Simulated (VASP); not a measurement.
The compound is GaAgS2 (space group Cc, No. 9), taken as the end point of a relaxation with VASP Kohn-Sham DFT of a periodic cell, LDA, VASP PAW LDA potentials, recommended (VASP).

```cif
data_structure
_symmetry_space_group_name_H-M 'Cc'
_symmetry_Int_Tables_number 9
_cell_length_a 7.8899
_cell_length_b 7.8902
_cell_length_c 6.5339
_cell_angle_alpha 90.000
_cell_angle_beta 127.063
_cell_angle_gamma 90.000
_cell_volume 324.58
loop_
_atom_site_label
_atom_site_type_symbol
_atom_site_symmetry_multiplicity
_atom_site_Wyckoff_symbol
_atom_site_fract_x
_atom_site_fract_y
_atom_site_fract_z
_atom_site_occupancy
Ag1 Ag 4 a 0.50484 0.37677 0.49379 1
Ga1 Ga 4 a 0.50587 0.87528 0.49370 1
S1 S 4 a 0.14615 0.14073 0.74486 1
S2 S 4 a 0.61513 0.88922 0.24264 1
```

Describe how the polyhedra about Ga are linked (bonds: Ga–S below 2.6 Å).

Ga: GaS4 tetrahedron, sharing corners with four neighbours.

They form a three-dimensional framework of corner-sharing tetrahedra.

Centre to centre across a shared corner: 3.81 to 3.82 Å.

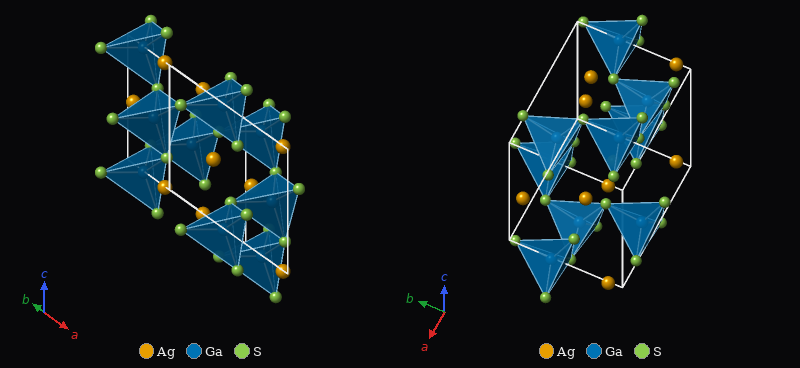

Polyhedra are drawn about Ga (bonds: Ga–S below 2.6 Å); other atoms are plain spheres. Two views of the same piece.

The LDA cell relaxation behind this (8 atoms in its input) needed 42 min of wall time on one MPI rank of AMD EPYC 9R45 (Zen 5). The command was `mpirun -np 1 vasp_std > vasp.out`. The host was shared with other jobs, which can slow a run.
